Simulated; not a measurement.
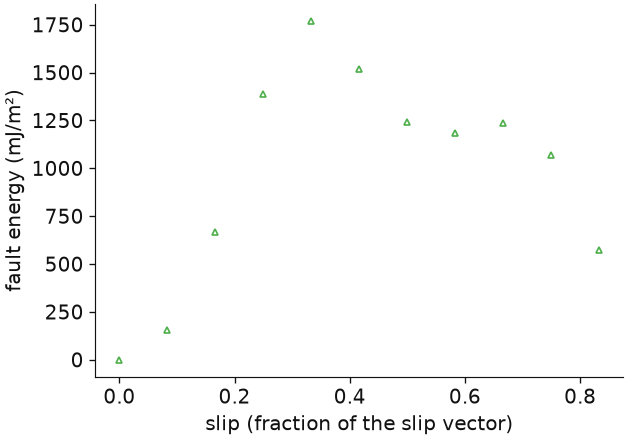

The figure shows the fault energy against slip for Ga₂AsP, space group R3m (No. 160).

Starting cell:
```xyz
12
Lattice="-1.9611 -3.3967 0.0000 1.9611 -3.3967 0.0000 0.0000 0.0000 19.2259" Properties=species:S:1:pos:R:3 pbc="T T T"
Ga    0.0000   -6.7934   11.5942
Ga    0.0000   -2.2645   18.0029
Ga    0.0000   -4.5289    5.1856
Ga    0.0000   -6.7934    2.0789
Ga    0.0000   -2.2645    8.4875
Ga    0.0000   -4.5289   14.8961
P     0.0000   -6.7934    4.4347
P     0.0000   -2.2645   10.8433
P     0.0000   -4.5289   17.2519
As    0.0000   -6.7934   14.0418
As    0.0000   -2.2645    1.2245
As    0.0000   -4.5289    7.6331
```

Computed with an electronic-structure code: rigid slide of a crystal across a plane by tilting cell vector c, one fault a cell, unrelaxed, by plane-wave density functional theory with PAW datasets, free energies less that of the undisturbed cell; scalar-relativistic. Level: PBEsol, no spin polarisation.

```tsv
setting	value
wave cutoff	420 eV
k mesh	8×8×2
occupations	Gaussian
smearing width	0.05 eV
k shift	(0, 0, 0) (mesh steps)
start	relaxed
height of the cut	0 (fraction of cell vector c)
slip vector	(1, 1) (multiples of cell vectors a and b)
```

From this curve and the settings, what does the calculation give for the shear traction and gap on the k mesh at the same points?

The shear traction goes from 0.00 GPa at slip 0.0000 to −9.37 GPa at 0.8333, not monotonically, with a high of 11.96 GPa at 0.2500. The gap on the k mesh is closed at 6 of the 11 points and is largest, 0.955 eV, at 0.0000.

```
slip (fraction of the slip vector)  shear traction (GPa)  gap on the k mesh (eV)
                            0.0000                  0.00                   0.955
                            0.0833                  5.83                   0.850
                            0.1667                 11.82                   0.490
                            0.2500                 11.96                   0.074
                            0.3333                  0.01                   0.000
                            0.4167                 -6.17                   0.000
                            0.5000                 -3.05                   0.000
                            0.5833                  0.74                   0.000
                            0.6667                  0.00                   0.000
                            0.7500                 -6.53                   0.000
                            0.8333                 -9.37                   0.333
```

Caveats: gap closes along the scan on a mesh chosen for the insulator.

Timing: 11 of the runs behind this (PBEsol single point; inputs of 12 atoms) took 12 to 28 s of wall time each (median 20 s), on 2 threads of Intel Xeon 6975P-C (Granite Rapids). Launch command: `dft run input.yaml --threads 2 --pin off --max-ram 5120MiB --backend cpu --events-out ev --progress --plain --runs-dir out`. The hosts were shared, so the times are rough. The program was a development build.
